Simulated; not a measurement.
# Single-point calculation, with input and output: CsO$_{2}$

The run: single-point calculation of CsO$_{2}$ (I4/mmm, 3 atoms in the cell). Method and program: DFT, PBE, all-electron LAPW, scalar-relativistic, no spin polarisation.

The structure derives from an entry of the Crystallography Open Database. It belongs to a series of runs on one base structure; here: shortest bond scaled by 0.9, LAPW. Figures and captions count atoms from 1; the log counts them from 0 in places.

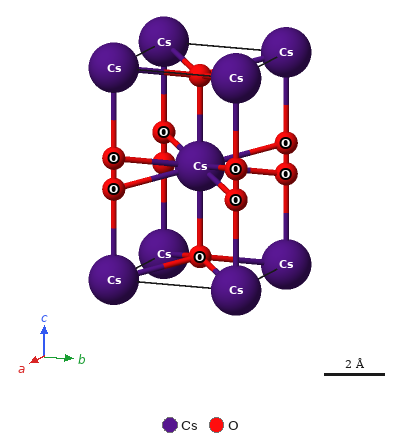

Fig. 1: The structure (ball-and-stick view of the cell 2 times as large as that of the calculation, set on its symmetry axes, seen slightly off an axis).

## Input file
```yaml
crystal:
  lattice:
    - [-2.2385, 2.2385, 3.675]
    - [2.2385, -2.2385, 3.675]
    - [2.2385, 2.2385, -3.675]
  atoms:
    - { symbol: Cs, position: [0.0, 0.0, 0.0] }
    - { symbol: O, position: [0.42701, 0.42701, 0.0] }
    - { symbol: O, position: [0.57299, 0.57299, 0.0] }
kpoints:
  mp_grid: { grid: [7, 7, 7] }
scf:
  occupations: { method: fermi_dirac, width: 0.03 }
hamiltonian:
  xc: pbe
  pseudopotentials: { kind: all_electron, lapw: { basis_error: 0.001 } }
output:
  forces: true
  stress: true
  eigenvalues: true
  populations: true
```

Machine: 1 thread of Intel Xeon @ 2.50GHz (Skylake/Cascade Lake), 128 GiB of memory available, shared host.

Launch command:
```bash
dft run input.yaml --threads 1 --pin off --max-ram 3072MiB --backend cpu --events-out ev --progress --plain --runs-dir out
```

## Output
```
Cs: projections on atomic orbitals take those of the free atom 1s2 2s2 2p6 3s2 3p6 3d10 4s2 4p6 4d10 5s2 5p6 6s1, of charge +0.00 (hamiltonian.pseudopotentials.projection_atoms)
O: projections on atomic orbitals take those of the free atom 1s2 2s2 2p4, of charge +0.00 (hamiltonian.pseudopotentials.projection_atoms)
LAPW: plane waves up to 17.050 Å⁻¹, error target 1.0e-3 eV per atom; small_component_spin mean_spin; O in spheres of 0.536 Å, 8 of its electrons in bands, Dirac shells []; Cs in spheres of 0.736 Å, 45 of its electrons in bands, Dirac shells [] (how accurate: hamiltonian.pseudopotentials.lapw.basis_error, Limitations)
Engine: dft, x86_64-unknown-linux-gnu
Pseudopotentials: kind: all_electron
Pseudopotential: Cs, LAPW, valence charge 45, lapw/all_electron/scalar/gaussian/Cs, Koelling and Harmon's equation, gaussian nucleus
Pseudopotential: O, LAPW, valence charge 8, lapw/all_electron/scalar/gaussian/O, Koelling and Harmon's equation, gaussian nucleus
Functional definition: PBE
  parameter kappa = 0.804
  parameter beta = 0.06672455060314922
  exchange = pbe_x(kappa = kappa, mu = beta*pi^2/3)
  correlation = pbe_c(beta = beta)
Crystal: 3 atoms, lattice volume = 73.660 Å³
Basis set: ecut = 1107.5875466407347 eV, 6163 PW (Γ), FFT grids on a1+a3, a2+a3, a3, exchange–correlation at level 2
Bands: 37, of which v1, the nominal top of the filled ones, is band 31 counted from 1 (30 counted from 0)
Symmetry: 16 space group operations
Space group: I4/mmm (ITA 139), of the structure as read, at distance tolerance 4.2e-5 Å
k-points: 40 of 343
Non-local potential: Cs, projectors of the file, none
Non-local potential: O, projectors of the file, none
Initial density: superposition of atomic densities (chi_scale 0.1, normalization cell, long waves kept (reshape's long-wave potential 0.00 eV rms))
Initial wavefunctions: plane waves of lowest kinetic energy (no species holds an atomic orbital)
Functional: x = pbe(κ = 0.804, μ = 0.2195149727645171), c = pbe(β = 0.06672455060314922)
iter 1 solved again at ethr=6.95e-3 eV; its pass at ethr=1.00e-1 eV (dr2=4.24e0 eV) is discarded
SCF iter   1: F=—  HF=-215978.704261 eV  |F-HF|=—  |Δ(HF+E_count)|=         —  Δρ=7.98e-2  dr2=4.26e0  ethr=6.95e-3  ⟨swp⟩=2.0  Hψ=9360  notcnv=0
preconditioner: auto → LDOS  [metal: Δε(μ)=0.008 eV  Ē_g=15.431 eV  σ=0.030 eV  W_gap=0.07  n_scr=22 (ndim 8)  ℏωp=18.9 eV  f_vac=0.327  D(μ)=14.46/eV (n_scr^D=274)  β→1.0]
SCF iter   2: F=—  HF=-215977.087125 eV  |F-HF|=—  |Δ(HF+E_count)|=    1.62e0  Δρ=4.76e-2  dr2=1.29e0  ethr=6.95e-3  ⟨swp⟩=3.0  Hψ=4277  notcnv=0
SCF iter   3: F=—  HF=-215976.839244 eV  |F-HF|=—  |Δ(HF+E_count)|=   2.48e-1  Δρ=4.68e-2  dr2=2.47e-1  ethr=2.11e-3  ⟨swp⟩=3.0  Hψ=4677  notcnv=0
SCF iter   4: F=—  HF=-215976.734987 eV  |F-HF|=—  |Δ(HF+E_count)|=         —  Δρ=4.22e-2  dr2=2.16e-1  ethr=4.05e-4  ⟨swp⟩=3.0  Hψ=4660  notcnv=0
the basis was enlarged: its passes take 47.8 KiB over the memory plan, 1 of 1 planned eigensolver slots
iter 5 solved again at ethr=3.28e-5 eV; its pass at ethr=3.54e-4 eV (dr2=2.00e-2 eV) is discarded
SCF iter   5: F=—  HF=-215977.050082 eV  |F-HF|=—  |Δ(HF+E_count)|=   3.15e-1  Δρ=1.14e-2  dr2=2.00e-2  ethr=3.28e-5  ⟨swp⟩=2.1  Hψ=7890  notcnv=0
SCF iter   6: F=—  HF=-215977.207814 eV  |F-HF|=—  |Δ(HF+E_count)|=   1.58e-1  Δρ=1.85e-3  dr2=7.78e-4  ethr=3.28e-5  ⟨swp⟩=3.0  Hψ=4638  notcnv=0
SCF iter   7: F=—  HF=-215977.210900 eV  |F-HF|=—  |Δ(HF+E_count)|=   3.09e-3  Δρ=3.29e-4  dr2=4.15e-5  ethr=1.28e-6  ⟨swp⟩=3.0  Hψ=4379  notcnv=0
SCF iter   8: F=—  HF=-215977.211090 eV  |F-HF|=—  |Δ(HF+E_count)|=   1.90e-4  Δρ=7.08e-5  dr2=1.80e-6  ethr=6.80e-8  ⟨swp⟩=3.0  Hψ=4269  notcnv=0
SCF iter   9: F=—  HF=-215977.211100 eV  |F-HF|=—  |Δ(HF+E_count)|=   1.03e-5  Δρ=2.33e-5  dr2=1.44e-7  ethr=2.94e-9  ⟨swp⟩=3.0  Hψ=4241  notcnv=0
SCF iter  10: F=-215977.211102 eV  HF=-215977.211102 eV  |F-HF|=6.72e-9  |Δ(HF+E_count)|=   1.17e-6  Δρ=4.66e-6  dr2=1.26e-8  ethr=2.35e-10  ⟨swp⟩=3.0  Hψ=4246  notcnv=0
SCF 1 converged in 10 iterations: F = -215977.211102 eV  dr2 = 1.26e-8
```

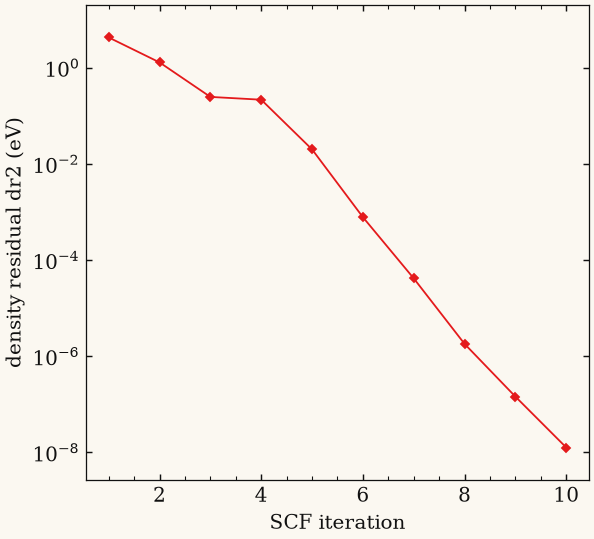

Fig. 2: Convergence of the self-consistent field: density residual dr2 against the SCF iteration. The residual falls at every step.

```
SCF converged after 10 iterations
Free energy (F): -215977.211102 eV
Harris-Foulkes:  -215977.211102 eV  (|F-HF|=6.72e-9)
Internal energy: -215977.186940 eV  (E = F + TS)
E sigma→0 (E₀):  -215977.199021 eV
Entropy (-TS):   -0.024161 eV (-8.054 meV/atom)
Fermi energy:    7.444318 eV
--- Per-component energies (eV) ---
  E_band       = -19114.295445
  E_kinetic    = 229361.682531
  E_xc         = -5708.560864
  E_electrostatic = -439630.308607  (all electrons and nuclei)
  E_smearing   = -0.024161  (= −TS)
  E_closure    = 0.000000  (closes the sum)
  E_atoms      = -215966.520172  (free atoms, spherical and without spin; not in F)
  Σ components = -215977.211102   (vs F -215977.211102, Δ=0.00e0)
  Basis errors (estimates in eV, not in F): energy 6.0e-4 per atom: plane waves 5.5e-4 (3.6e-4 summed), levels above the bands 9.7e-103, relativity 3.2e-7, radial functions 4.4e-5, core shells 1.6e-12; eigenvalues (radial functions only) 2.2e-6; not estimated: angular momenta, meshes, grids; target (lapw.basis_error) 1.0e-3; muffin-tin radii O 0.536 Å, Cs 0.736 Å
--- Forces (eV/Å), atoms counted from 1 ---
  atom   1  Cs    -0.00000000    -0.00000000     0.00000000
  atom   2  O      0.00000000     0.00000000   -25.75419582
  atom   3  O      0.00000000     0.00000000    25.75419582
  max |Σ_I F_I| component: 1.07e-14 eV/Å
--- Stress (GPa, compression-positive) ---
       -0.204130      -0.000000      -0.000000
       -0.000000      -0.204130      -0.000000
       -0.000000      -0.000000      57.738768
  P = ⅓ Tr σ = 19.1102 GPa (191.102 kbar)
--- Band table (eV; the first three rows and the last of 40) ---
  k-point 0: bands = ["-1154.7556", "-968.6903", "-968.6903", "-968.6814", "-695.9511", "-695.9508", "-695.9446", "-695.9446", "-695.9434", "-501.3397", "-501.3286", "-208.4375", "-148.9811", "-148.9811", "-148.9607", "-62.5098", "-62.5087", "-62.4897", "-62.4897", "-62.4875", "-23.4675", "-15.0846", "-6.6521", "-2.7033", "-2.7033", "-1.7832", "-1.6339", "-1.1370", "-1.1370", "7.0459", "7.0459", "9.3992", "10.7151", "12.2137", "12.9656", "12.9656", "13.0659"]
  k-point 1: bands = ["-1154.7556", "-968.6903", "-968.6903", "-968.6814", "-695.9511", "-695.9508", "-695.9446", "-695.9446", "-695.9434", "-501.3397", "-501.3286", "-208.4375", "-148.9811", "-148.9811", "-148.9607", "-62.5098", "-62.5087", "-62.4897", "-62.4897", "-62.4875", "-23.4660", "-15.0760", "-6.6643", "-2.7798", "-2.4671", "-1.9881", "-1.6483", "-1.3172", "-1.1184", "6.9263", "7.2209", "9.8504", "11.2272", "12.3176", "12.4975", "12.8190", "13.1602"]
  k-point 2: bands = ["-1154.7556", "-968.6903", "-968.6903", "-968.6814", "-695.9511", "-695.9508", "-695.9446", "-695.9446", "-695.9434", "-501.3397", "-501.3286", "-208.4375", "-148.9811", "-148.9811", "-148.9607", "-62.5098", "-62.5087", "-62.4897", "-62.4897", "-62.4875", "-23.4629", "-15.0511", "-6.6944", "-2.9493", "-2.7067", "-1.9652", "-1.6631", "-1.2857", "-1.0672", "6.6673", "7.4804", "10.8714", "11.7487", "12.6190", "12.7893", "12.9596", "13.3293"]
  k-point 39: bands = ["-1154.7556", "-968.6903", "-968.6903", "-968.6814", "-695.9511", "-695.9508", "-695.9446", "-695.9446", "-695.9434", "-501.3397", "-501.3286", "-208.4375", "-148.9811", "-148.9811", "-148.9607", "-62.5098", "-62.5087", "-62.4897", "-62.4897", "-62.4875", "-23.4631", "-15.0456", "-6.8502", "-2.8807", "-2.8366", "-1.7707", "-1.7013", "-1.1218", "-1.0743", "7.5676", "7.5870", "9.7296", "11.4698", "11.9150", "13.7681", "14.4166", "14.8854"]
--- Löwdin populations: 3 sites ---
  site symbol       q [e]
     0     Cs     54.1236
     1      O      8.2580
     2      O      8.2580
  spilling = 0.005076 (of n_electrons = 71.000000)
```

## File populations.tsv
```
# site	symbol	l	j	q
# orbitals = lowdin
# n_electrons = 71.000000
# spilling = 0.005076
# projection_atom_Cs: 1s2 2s2 2p6 3s2 3p6 3d10 4s2 4p6 4d10 5s2 5p6 6s1
# projection_atom_O: 1s2 2s2 2p4
0	Cs	0_1S	-	2.000000
0	Cs	0_2S	-	1.999987
0	Cs	0_3S	-	1.999820
0	Cs	0_4S	-	1.997928
0	Cs	0_5S	-	1.961904
0	Cs	0_6S	-	0.196706
0	Cs	1_2P	-	6.000000
0	Cs	1_3P	-	5.999998
0	Cs	1_4P	-	5.999823
0	Cs	1_5P	-	5.967480
0	Cs	2_3D	-	10.000000
0	Cs	2_4D	-	9.999969
1	O	0_1S	-	1.996658
1	O	0_2S	-	1.652003
1	O	1_2P	-	4.609350
2	O	0_1S	-	1.996658
2	O	0_2S	-	1.652003
2	O	1_2P	-	4.609350
```

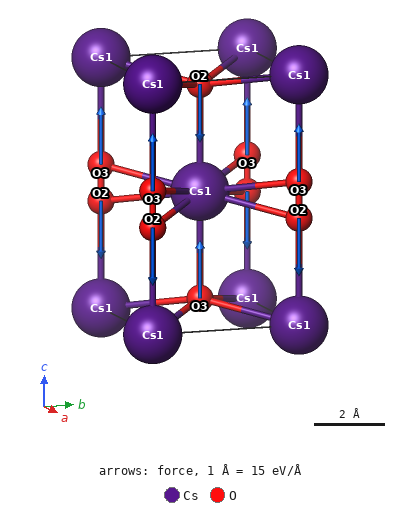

Fig. 3: Forces on the atoms as blue arrows (ball-and-stick view of the cell 2 times as large as that of the calculation, set on its symmetry axes, seen slightly off an axis; atoms are numbered from 1 in the order of the input). The largest act on O2, O3 (25.75 eV/Å). The geometry is not a stationary point of this energy.

## Results in brief

| quantity | value |
| --- | --- |
| outcome | converged |
| space group (tolerance 0.01 Å) | I4/mmm (139) |
| electrons in bands (core shells apart) | 61 |
| free energy | −215977.2111 eV |
| Fermi energy | 7.444 eV |
| pressure | 19.11 GPa |
| largest force (length of the vector) | 25.754 eV/Å |
| wall time | 3.2 min |
| peak memory | 2.8 GiB |

## Notes

The cell holds an odd number of electrons but the run has no spin polarisation, so it comes out as a metal.
